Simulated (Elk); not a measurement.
## Energy of Ta along an even scaling of the cell

System: Ta (1 atom in the cell).
Method: Kohn-Sham DFT of a periodic cell, LDA, APW+lo converged, no spin polarisation (Elk 11.2.3 (patched build)).

The 7 runs differ only in the geometry, by an even scaling of the cell at fixed fractional positions. The structure derives from an entry of the Crystallography Open Database.

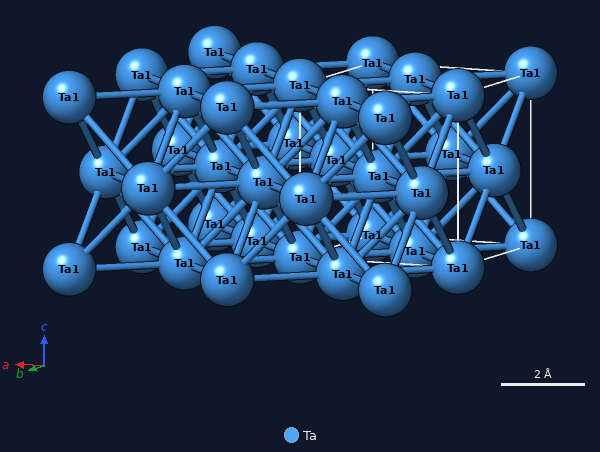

Figure 1. The structure of run 4 (ball-and-stick view of the cell 4 times as large as that of the calculation, set on its symmetry axes, repeated 2 × 2 × 1, seen at an oblique angle; atoms are numbered from 1 in the order of the input). An atom can appear more than once, as a periodic image.

### Input file (elk.in) of run 4
```
tasks
  0

xctype
  3

rgkmax
  10.0

gmaxvr
  20.0

lmaxapw
  10

lmaxo
  8

nrmtscf
  1.5

nxlo
  2

lorbcnd
  .true.

nempty
  8

epspot
  1e-06

epsengy
  1e-05

maxscl
  120

stype
  3

swidth
  0.001837466

tforce
  .true.

sppath
  './'

avec
  0.00000000000 3.98732212296 3.98732212296
  3.98732212296 0.00000000000 3.98732212296
  3.98732212296 3.98732212296 0.00000000000

atoms
  1
  'Ta.in'
  1
  0.0000000000 0.0000000000 0.0000000000   0.000 0.000 0.000

ngridk
  11 11 11
```

### Species file Ta.in of run 4
```
 'Ta'                                       : spsymb
 'tantalum'                                 : spname
  -73.0000                                  : spzn
   329847.8435                              : spmass
  0.234082E-06    2.6400    44.8877    700    : rminsp, rmt, rmaxsp, nrmt
  21                                        : nstsp
   1   0   1   2.00000  T                   : nsp, lsp, ksp, occsp, spcore
   2   0   1   2.00000  T
   2   1   1   2.00000  T
   2   1   2   4.00000  T
   3   0   1   2.00000  T
   3   1   1   2.00000  T
   3   1   2   4.00000  T
   3   2   2   4.00000  T
   3   2   3   6.00000  T
   4   0   1   2.00000  T
   4   1   1   2.00000  T
   4   1   2   4.00000  T
   4   2   2   4.00000  T
   4   2   3   6.00000  T
   4   3   3   6.00000  F
   4   3   4   8.00000  F
   5   0   1   2.00000  F
   5   1   1   2.00000  F
   5   1   2   4.00000  F
   5   2   2   3.00000  F
   6   0   1   2.00000  F
   1                                        : apword
    0.1500   0  F                           : apwe0, apwdm, apwve
   0                                        : nlx
   7                                        : nlorb
   0   2                                    : lorbl, lorbord
    0.1500   0  F                           : lorbe0, lorbdm, lorbve
    0.1500   1  F
   1   2                                    : lorbl, lorbord
    0.1500   0  F                           : lorbe0, lorbdm, lorbve
    0.1500   1  F
   2   2                                    : lorbl, lorbord
    0.1500   0  F                           : lorbe0, lorbdm, lorbve
    0.1500   1  F
   3   2                                    : lorbl, lorbord
    0.1500   0  F                           : lorbe0, lorbdm, lorbve
    0.1500   1  F
   3   2                                    : lorbl, lorbord
    0.1500   0  F                           : lorbe0, lorbdm, lorbve
   -0.8655   0  T
   0   2                                    : lorbl, lorbord
    0.1500   0  F                           : lorbe0, lorbdm, lorbve
   -2.6690   0  T
   1   2                                    : lorbl, lorbord
    0.1500   0  F                           : lorbe0, lorbdm, lorbve
   -1.3498   0  T
```

Command:
```bash
OMP_NUM_THREADS=2 elk
```

Run 3 has the same physical settings and fractional positions; its lattice vectors (Å) are:
```
   0.000000    2.095838    2.095838
   2.095838    0.000000    2.095838
   2.095838    2.095838    0.000000
```

### Results, with one run withheld

```tsv
run	volume per atom (Å³)	free energy per atom, from the lowest run given (meV)
1	17.661	0.00
2	18.036	2.53
3	18.412	?
4	18.788	34.97
5	19.164	63.41
6	19.539	98.90
7	19.915	140.90
```

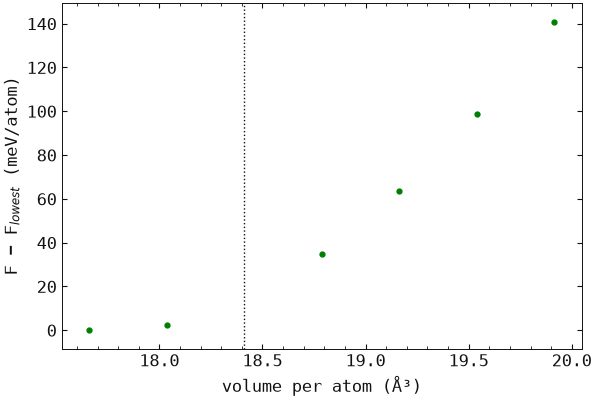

Figure 2. Free energy per atom of the runs given; the dotted line marks run 3.

Estimate the energy of run 3 from the others.

A cubic polynomial in V^(−2/3) (the Birch–Murnaghan form), fitted to the 6 runs given, misses them by at most 0.04 meV per atom. With x = V^(−2/3) − 0.14132 Å⁻², it reads F = 37.345 − 13463 x + 1.2166e+06 x² − 2.2682e+06 x³ (meV per atom). At run 3 it gives 14.45 meV per atom, and the run itself gives 14.44. The fit has its minimum at 17.753 Å³ per atom, where V d²F/dV² gives 204 GPa: the bulk modulus at this level, since symmetry fixes the shape and the positions.

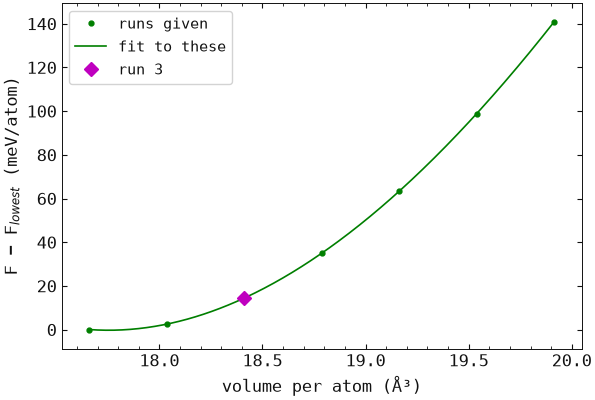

Figure 3. The fit and the withheld run.

### End of the output (run 3)
```
[...]
 electron-nuclear            :     -35953.161845950
 Hartree                     :      4660.0266466708
 Madelung                    :     -19502.655622623
 xc potential                :     -409.24319441956
 exchange                    :     -300.77608325421
 correlation                 :     -7.5428546749161
 electron entropic           :    -0.43989080616630E-03
 total energy                :     -15616.897045575



Charges :
 core                        :    46.00000000
 valence                     :    27.00000000
 interstitial                :    1.685776177
 muffin-tins (core leakage)
  species : 1 (Ta)
   atom 1                    :    71.31422382     ( -0.4619597220E-06)
 total in muffin-tins        :    71.31422382
 total calculated charge     :    73.00011802
 total charge                :    73.00000000
 error                       :   0.1180155294E-03

┌──────────────────────────────┐
│ Self-consistent loop stopped │
└──────────────────────────────┘

Wrote STATE.OUT

Forces :
 species :    1 (Ta)
  atom :    1
   Hellmann-Feynman          :     0.00000000   -0.00000000    0.00000000
   IBS                       :    -0.00000000    0.00000000   -0.00000000
   total force               :     0.00000000    0.00000000    0.00000000
   total magnitude           :     0.00000000
```

Notes: Spin–orbit coupling is left out, which matters for Ta.

Timing: 7 timed runs behind this (LDA equation of state) took 19 to 20 s of wall time each (median 20 s), on 2 threads of Arm Neoverse V1. The hosts were shared with other jobs, which can slow a run.
